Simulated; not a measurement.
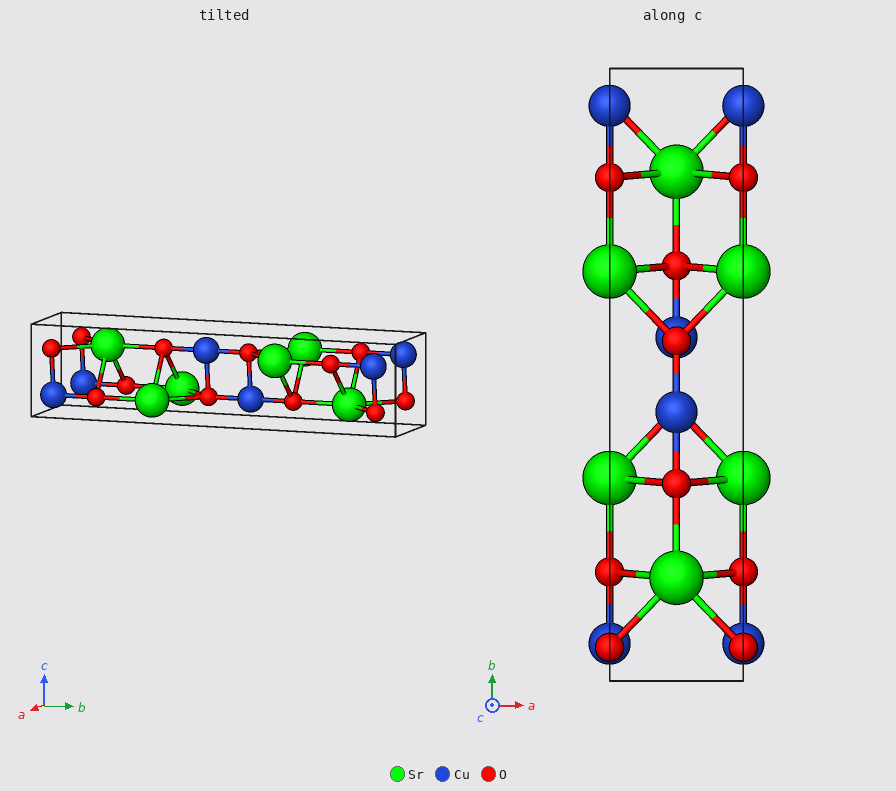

An orthographic ball-and-stick view of the structure, slightly off an axis and along the c axis. Atoms at the boundary of the conventional unit cell (the box) are drawn once for each face, edge or corner they touch. Cell: a = 3.568 Å, b = 16.341 Å, c = 3.925 Å, α = 90.00°, β = 90.00°, γ = 90.00°.

- It has the composition SrCuO2.
- It is base-centred orthorhombic, space group Cmcm (No. 63).
- Counting shared atoms by their share gives 4 Sr, 4 Cu, 8 O, or 16 atoms.
- About every Sr there are seven O at about 2.5 to 2.7 Å. The neighbours of Cu are four O in a square planar arrangement at about 1.9 to 2.0 Å. O takes two kinds of site: 4c with three Cu and two Sr (about 1.9 to 2.0 Å to Cu, 2.6 Å to Sr); 4c with five Sr and one Cu in a distorted octahedral arrangement (about 2.5 to 2.7 Å to Sr, 1.9 Å to Cu). Some metal-metal contacts may not be counted.
- With all bonds counted the structure is a three-dimensional framework. Leaving out the bonds to Sr, what remains is CuO2 chains along [001].

The picture shows a structure as deposited in the Crystallography Open Database, scaled to 100.3 % of the listed volume; the geometry isn't optimised. The program was used for an electronic-structure calculation on it.

Cost: the run behind this (8 atoms in its input) took 1.7 min on one thread of Intel Xeon 6975P-C (Granite Rapids). The command was `dft run input.yaml --threads 1 --pin off --max-ram 2560MiB --backend cpu --events-out ev --progress --plain --runs-dir out`. The host was shared, so the time is rough. The program was a development build.
